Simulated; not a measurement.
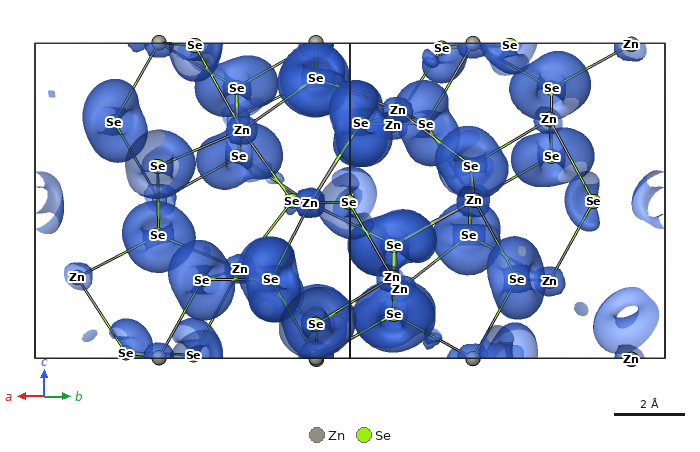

Figure. A selenium vacancy in ZnSe2 (48-site supercell, relaxed). Density of the Kohn–Sham states between −0.63 and −0.57 eV from the Fermi level (set midway between the highest filled and lowest empty level), scaled to one electron: blue surface at 0.003 1/Å³, in the supercell (defect at the centre) seen along [110].

Host space group Pa-3; k mesh 1×1×1 (Γ alone, too coarse to place levels well against the band edges), Gaussian smearing of 0.05 eV; spin-polarised. The host cell comes from a database of computed structures, not from a measurement. The defect started at one place with small seeded moments; other sites and spin states weren't tried.

All numbers below come from DFT PBE, scalar-relativistic, plane waves, PAW.

Core electrons are frozen (PAW), so the fields are smoothed inside the atomic spheres.

Describe this state.

Answer. The summed density of these states is spread over much of the cell: under 10 % lies on the one atoms within 2.4 Å of the site, out of 47.
- Shares are sums over atomic cells sized by the Bader volumes.
- Projected on a minimal set of atomic orbitals, a measure other than the cells, its character is Se 4p (95 %).
- The window holds 4 spin-orbitals, filled.
- The perfect supercell's gap on this k mesh is 1.1 eV (semilocal functionals narrow gaps, and a coarse mesh can miss the band edges).

Timing: 4 timed runs behind this (inputs of 47 to 48 atoms) took 3.9 to 59 s of wall time each, on 8 threads of Intel Xeon 6975P-C (Granite Rapids). Launch command: `dft run input.yaml --threads 8 --pin off --max-ram 16384MiB --backend cpu --events-out ev --progress --plain --runs-dir out`. The machines were shared, so the times are rough. The program was a development build.
